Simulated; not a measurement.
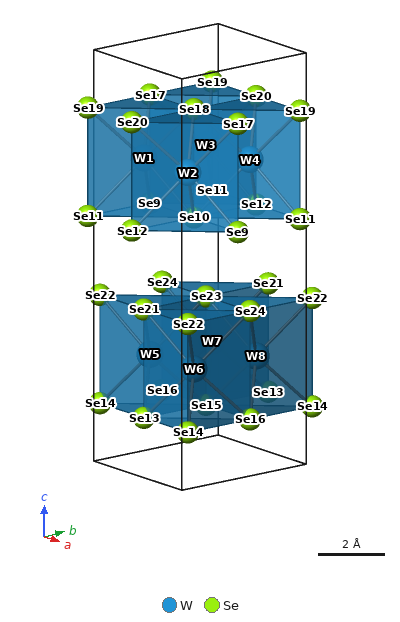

Fig. 1: The input geometry of run 1 (polyhedral view of the cell of the calculation, seen slightly off an axis; polyhedra are completed across the faces of the cell; atoms are numbered from 1 in the order of the input). An atom can appear more than once, as a periodic image.

## What a change does: single-point calculation on WSe$_{2}$

System: WSe$_{2}$ (P6₃/mmc, 24 atoms in the cell).
Method of run 1: DFT, PBE, dispersion d3bj, plane waves, PAW, Ueff = 3 eV on W d, no spin polarisation.

The structure derives from a Materials Project entry. Text and figures count atoms from 1; the logs count them from 0 in places.

**The input, run 1**
```yaml
crystal:
  lattice:
    - [3.2790405446, -5.6794648234, 0.0]
    - [-6.5580810892, 0.0, 0.0]
    - [0.0, 0.0, -12.7928264175]
  atoms:
    - { symbol: W, position: [0.3333333333, 0.1666666667, 0.7499839625] }
    - { symbol: W, position: [0.8333333333, 0.1666666667, 0.7499839625] }
    - { symbol: W, position: [0.3333333333, 0.6666666667, 0.7499839625] }
    - { symbol: W, position: [0.8333333333, 0.6666666667, 0.7499839625] }
    - { symbol: W, position: [0.1666666667, 0.3333333333, 0.2500160375] }
    - { symbol: W, position: [0.6666666667, 0.3333333333, 0.2500160375] }
    - { symbol: W, position: [0.1666666667, 0.8333333333, 0.2500160375] }
    - { symbol: W, position: [0.6666666667, 0.8333333333, 0.2500160375] }
    - { symbol: Se, position: [0.1666666667, 0.3333333333, 0.618324086] }
    - { symbol: Se, position: [0.6666666667, 0.3333333333, 0.618324086] }
    - { symbol: Se, position: [0.1666666667, 0.8333333333, 0.618324086] }
    - { symbol: Se, position: [0.6666666667, 0.8333333333, 0.618324086] }
    - { symbol: Se, position: [0.3333333333, 0.1666666667, 0.1183565937] }
    - { symbol: Se, position: [0.8333333333, 0.1666666667, 0.1183565937] }
    - { symbol: Se, position: [0.3333333333, 0.6666666667, 0.1183565937] }
    - { symbol: Se, position: [0.8333333333, 0.6666666667, 0.1183565937] }
    - { symbol: Se, position: [0.1666666667, 0.3333333333, 0.8816434063] }
    - { symbol: Se, position: [0.6666666667, 0.3333333333, 0.8816434063] }
    - { symbol: Se, position: [0.1666666667, 0.8333333333, 0.8816434063] }
    - { symbol: Se, position: [0.6666666667, 0.8333333333, 0.8816434063] }
    - { symbol: Se, position: [0.3333333333, 0.1666666667, 0.381675914] }
    - { symbol: Se, position: [0.8333333333, 0.1666666667, 0.381675914] }
    - { symbol: Se, position: [0.3333333333, 0.6666666667, 0.381675914] }
    - { symbol: Se, position: [0.8333333333, 0.6666666667, 0.381675914] }
basis:
  ecutwfc: 420
  xc_grid: 2
kpoints:
  mp_grid: { grid: [3, 3, 2], shift: [0.0, 0.0, 0.5] }
hamiltonian:
  xc: pbe
  dispersion: d3bj
  hubbard: { sites: [{ species: W, l: d, u_eff: 3.0 }], double_counting: amf }
scf:
  occupations: { method: gaussian, width: 0.01 }
  mixing: { algorithm: msr1, beta: 0.5, ndim: 2 }
output:
  forces: true
  eigenvalues: true
  stress: true
```

Command:
```bash
dft run input.yaml --threads 4 --pin off --max-ram 10240MiB --backend cpu --events-out ev --progress --plain --runs-dir out
```

Hardware: 4 threads of Arm Neoverse V2, 24 GiB of memory available, shared host.

**Output, shortened to warnings, some set-up lines, iterations and results (run 1)**
```
Basis set: ecut = 420 eV, 9211 PW (Γ), exchange–correlation on 90×90×180 points (8 copies of the dense FFT grid, shifted against one another)
Symmetry: 48 space group operations
k-points: 4 of 18
Initial density: superposition of atomic densities (chi_scale 0.1, normalization cell, long waves of neutral atoms under a Hubbard term (reshape's long-wave potential 0.03 eV rms, cloud 2.82 Å wide))
[...]
SCF iter   1: F=—  HF=-170611.695050 eV  |F-HF|=—  |Δ(HF+E_count)|=         —  Δρ=3.54e-2  dr2=2.08e1  ethr=3.10e-3  ⟨swp⟩=6.0  Hψ=3525  notcnv=0
SCF iter   2: F=—  HF=-170608.968718 eV  |F-HF|=—  |Δ(HF+E_count)|=    2.73e0  Δρ=2.16e-2  dr2=3.14e0  ethr=3.10e-3  ⟨swp⟩=2.0  Hψ=1108  notcnv=0  defer=126
SCF iter   3: F=—  HF=-170608.331440 eV  |F-HF|=—  |Δ(HF+E_count)|=   6.37e-1  Δρ=8.74e-3  dr2=1.00e0  ethr=8.54e-4  ⟨swp⟩=2.0  Hψ=1004  notcnv=0  defer=126
SCF iter   4: F=—  HF=-170608.223938 eV  |F-HF|=—  |Δ(HF+E_count)|=   1.08e-1  Δρ=5.09e-3  dr2=2.09e-1  ethr=2.72e-4  ⟨swp⟩=2.0  Hψ=1112  notcnv=0  defer=126
SCF iter   5: F=—  HF=-170608.194565 eV  |F-HF|=—  |Δ(HF+E_count)|=   2.94e-2  Δρ=2.31e-3  dr2=6.01e-2  ethr=5.67e-5  ⟨swp⟩=2.0  Hψ=1440  notcnv=0  defer=126
[... 6 lines ...]
SCF iter  12: F=—  HF=-170608.196020 eV  |F-HF|=—  |Δ(HF+E_count)|=   2.97e-4  Δρ=5.06e-5  dr2=2.42e-5  ethr=2.23e-8  ⟨swp⟩=2.0  Hψ=1556  notcnv=0  defer=126
SCF iter  13: F=—  HF=-170608.196021 eV  |F-HF|=—  |Δ(HF+E_count)|=   4.44e-7  Δρ=2.18e-5  dr2=4.50e-6  ethr=6.58e-9  ⟨swp⟩=2.0  Hψ=976  notcnv=0  defer=126
SCF iter  14: F=—  HF=-170608.196025 eV  |F-HF|=—  |Δ(HF+E_count)|=   3.73e-6  Δρ=1.35e-5  dr2=1.66e-6  ethr=1.22e-9  ⟨swp⟩=2.0  Hψ=1013  notcnv=0  defer=126
SCF iter  15: F=-170608.196027 eV  HF=-170608.196027 eV  |F-HF|=8.73e-9  |Δ(HF+E_count)|=   2.39e-6  Δρ=9.63e-7  dr2=8.24e-9  ethr=2.72e-11  ⟨swp⟩=9.2  Hψ=4398  notcnv=0
SCF 1 converged in 15 iterations: F = -170608.196027 eV  dr2 = 8.24e-9
SCF converged after 15 iterations
Free energy (F): -170608.196027 eV
Harris-Foulkes:  -170608.196027 eV  (|F-HF|=8.73e-9)
Internal energy: -170608.196027 eV  (E = F + TS)
E sigma→0 (E₀):  -170608.196027 eV
Fermi energy:    13.757129 eV
--- Per-component energies (eV) ---
  E_band       = -6597.847581
  E_kinetic    = 5519.961972
  E_local      = -44337.508239  (includes V_loc(G=0)·N_el)
  E_nonlocal   = -9519.156787
  E_hartree    = 21369.608664
  E_xc         = -3814.223307
  E_vxc        = -3497.040859  (∫ρ·V_xc dr)
  E_hubbard    = -0.195891  (on-site DFT+U / exact-exchange correction)
  E_vhub       = -0.391783  (the Hubbard potential's part of the band-sum identity)
  E_paw        = -99084.051727  (= ΣΔE_a)
  E_vpaw       = 2497.084760  (= ΣTr[D̂ρ^β])
  E_aug_tail   = -0.010033  (compensation charges beyond the density's cutoff)
  E_ewald      = -40731.210369
  E_disp       = -11.410310  (pairwise vdW)
  E_smearing   = -0.000000  (= −TS)
  E_closure    = 0.000000  (closes the sum)
  Σ components = -170608.196027   (vs F -170608.196027, Δ=0.00e0)
DFT+U double counting: amf (around mean field; hamiltonian.hubbard.double_counting)
--- Forces (eV/Å), atoms counted from 1 ---
  atom   1  W      0.00000000    -0.00000000    -0.00002592
  atom   2  W      0.00000000    -0.00000000    -0.00002592
  atom   3  W      0.00000000    -0.00000000    -0.00002592
  atom   4  W      0.00000000    -0.00000000    -0.00002592
  atom   5  W     -0.00000000     0.00000000     0.00002592
  atom   6  W     -0.00000000     0.00000000     0.00002592
  atom   7  W     -0.00000000     0.00000000     0.00002592
  atom   8  W     -0.00000000     0.00000000     0.00002592
  atom   9  Se     0.00000000    -0.00000000     0.00873239
  atom  10  Se     0.00000000    -0.00000000     0.00873239
  atom  11  Se    -0.00000000    -0.00000000     0.00873239
  atom  12  Se     0.00000000    -0.00000000     0.00873239
  atom  13  Se     0.00000000     0.00000000     0.00922248
  atom  14  Se     0.00000000     0.00000000     0.00922248
  atom  15  Se     0.00000000     0.00000000     0.00922248
  atom  16  Se     0.00000000     0.00000000     0.00922248
  atom  17  Se    -0.00000000    -0.00000000    -0.00922248
  atom  18  Se    -0.00000000    -0.00000000    -0.00922248
  atom  19  Se    -0.00000000    -0.00000000    -0.00922248
  atom  20  Se    -0.00000000    -0.00000000    -0.00922248
  atom  21  Se    -0.00000000     0.00000000    -0.00873239
  atom  22  Se     0.00000000     0.00000000    -0.00873239
  atom  23  Se    -0.00000000     0.00000000    -0.00873239
  atom  24  Se    -0.00000000     0.00000000    -0.00873239
  max |Σ_I F_I| component: 2.08e-17 eV/Å
--- Stress (GPa, compression-positive) ---
[...]
```

For run 2 the input was changed thus:
```diff
-  hubbard: { sites: [{ species: W, l: d, u_eff: 3.0 }], double_counting: amf }
-  mixing: { algorithm: msr1, beta: 0.5, ndim: 2 }
+  write_density: true
+  write_potential: true
+  elf: true
+  volumetric_format: npy
```

What does this change do to the results?

The total energies belong to different models, so their difference says nothing on which is more stable or more accurate. The gap on the mesh goes from 1.16 to 1.08 eV. The SCF takes 7 iterations against 15. The two runs start from different initial densities, which also moves the count.

**Output, shortened to warnings, some set-up lines, iterations and results (run 2)**
```
Basis set: ecut = 420 eV, 9211 PW (Γ), exchange–correlation on 90×90×180 points (8 copies of the dense FFT grid, shifted against one another)
Symmetry: 48 space group operations
k-points: 4 of 18
Initial density: superposition of atomic densities (neutral atoms: chi_scale 0, normalization atom), corrected by the library's trained network
[...]
SCF iter   1: F=—  HF=-170607.990373 eV  |F-HF|=—  |Δ(HF+E_count)|=         —  Δρ=4.42e-3  dr2=2.93e-2  ethr=1.77e-3  ⟨swp⟩=6.0  Hψ=3513  notcnv=0
SCF iter   2: F=—  HF=-170608.022525 eV  |F-HF|=—  |Δ(HF+E_count)|=   3.22e-2  Δρ=2.56e-3  dr2=7.71e-3  ethr=7.97e-6  ⟨swp⟩=2.0  Hψ=1381  notcnv=0  defer=123
SCF iter   3: F=—  HF=-170608.039222 eV  |F-HF|=—  |Δ(HF+E_count)|=   1.67e-2  Δρ=6.39e-4  dr2=3.44e-3  ethr=2.10e-6  ⟨swp⟩=2.0  Hψ=1074  notcnv=0  defer=123
SCF iter   4: F=—  HF=-170608.039319 eV  |F-HF|=—  |Δ(HF+E_count)|=   9.70e-5  Δρ=8.30e-5  dr2=1.55e-5  ethr=9.34e-7  ⟨swp⟩=2.0  Hψ=1006  notcnv=0  defer=123
SCF iter   5: F=—  HF=-170608.039133 eV  |F-HF|=—  |Δ(HF+E_count)|=   1.86e-4  Δρ=2.84e-5  dr2=2.82e-6  ethr=4.22e-9  ⟨swp⟩=2.0  Hψ=1465  notcnv=0  defer=123
SCF iter   6: F=—  HF=-170608.039136 eV  |F-HF|=—  |Δ(HF+E_count)|=   3.53e-6  Δρ=9.50e-6  dr2=4.42e-7  ethr=7.68e-10  ⟨swp⟩=2.0  Hψ=1465  notcnv=0  defer=123
SCF iter   7: F=-170608.039137 eV  HF=-170608.039137 eV  |F-HF|=5.78e-8  |Δ(HF+E_count)|=   6.78e-7  Δρ=2.89e-6  dr2=4.87e-8  ethr=2.72e-11  ⟨swp⟩=12.2  Hψ=6129  notcnv=0
SCF 1 converged in 7 iterations: F = -170608.039137 eV  dr2 = 4.87e-8
SCF converged after 7 iterations
Free energy (F): -170608.039137 eV
Harris-Foulkes:  -170608.039137 eV  (|F-HF|=5.78e-8)
Internal energy: -170608.039137 eV  (E = F + TS)
E sigma→0 (E₀):  -170608.039137 eV
Fermi energy:    13.832951 eV
--- Per-component energies (eV) ---
  E_band       = -6598.381992
  E_kinetic    = 5519.685044
  E_local      = -44336.823369  (includes V_loc(G=0)·N_el)
  E_nonlocal   = -9518.719868
  E_hartree    = 21368.973794
  E_xc         = -3814.025507
  E_vxc        = -3496.802928  (∫ρ·V_xc dr)
  E_paw        = -99084.498519  (= ΣΔE_a)
  E_vpaw       = 2496.318767  (= ΣTr[D̂ρ^β])
  E_aug_tail   = -0.010034  (compensation charges beyond the density's cutoff)
  E_ewald      = -40731.210369
  E_disp       = -11.410310  (pairwise vdW)
  E_smearing   = -0.000000  (= −TS)
  E_closure    = -0.000000  (closes the sum)
  Σ components = -170608.039137   (vs F -170608.039137, Δ=0.00e0)
--- Forces (eV/Å), atoms counted from 1 ---
  atom   1  W      0.00000000    -0.00000000    -0.00003042
  atom   2  W     -0.00000000    -0.00000000    -0.00003042
  atom   3  W      0.00000000    -0.00000000    -0.00003042
  atom   4  W     -0.00000000    -0.00000000    -0.00003042
  atom   5  W      0.00000000     0.00000000     0.00003042
  atom   6  W      0.00000000     0.00000000     0.00003042
  atom   7  W      0.00000000     0.00000000     0.00003042
  atom   8  W      0.00000000     0.00000000     0.00003042
  atom   9  Se     0.00000000     0.00000000     0.00354045
  atom  10  Se     0.00000000    -0.00000000     0.00354045
  atom  11  Se    -0.00000000    -0.00000000     0.00354045
  atom  12  Se    -0.00000000    -0.00000000     0.00354045
  atom  13  Se     0.00000000     0.00000000     0.00403351
  atom  14  Se     0.00000000     0.00000000     0.00403351
  atom  15  Se     0.00000000     0.00000000     0.00403351
  atom  16  Se     0.00000000     0.00000000     0.00403351
  atom  17  Se    -0.00000000    -0.00000000    -0.00403351
  atom  18  Se    -0.00000000    -0.00000000    -0.00403351
  atom  19  Se    -0.00000000    -0.00000000    -0.00403351
  atom  20  Se    -0.00000000    -0.00000000    -0.00403351
  atom  21  Se     0.00000000    -0.00000000    -0.00354045
  atom  22  Se     0.00000000    -0.00000000    -0.00354045
  atom  23  Se     0.00000000     0.00000000    -0.00354045
  atom  24  Se    -0.00000000     0.00000000    -0.00354045
  max |Σ_I F_I| component: 2.60e-18 eV/Å
--- Stress (GPa, compression-positive) ---
        0.001490      -0.000000      -0.000000
        0.000000       0.001490      -0.000000
       -0.000000      -0.000000      -0.047466
  P = ⅓ Tr σ = -0.0148 GPa (-0.148 kbar)
```

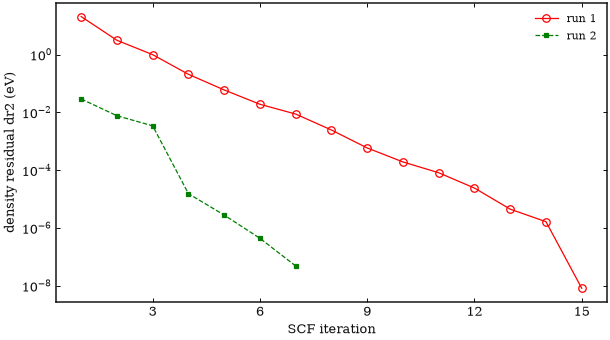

Fig. 2: Convergence of the two runs: density residual dr2 against the SCF iteration. Run 1 takes 15 iterations in all, and run 2 takes 7.

**The two runs side by side**

```tsv
quantity	run 1	run 2
outcome	converged	converged
free energy per atom (eV)	−7108.6748	−7108.6683
gap on the mesh (eV)	1.16	1.08
pressure (GPa)	0.08	−0.01
largest force (eV/Å)	0.009	0.004
SCF iterations	15	7
irreducible k-points	4	4
plane waves at Γ	9211	9211
wall time (shared host)	11 s	8.4 s
```

For both runs: Spin–orbit coupling is left out, which matters for W.
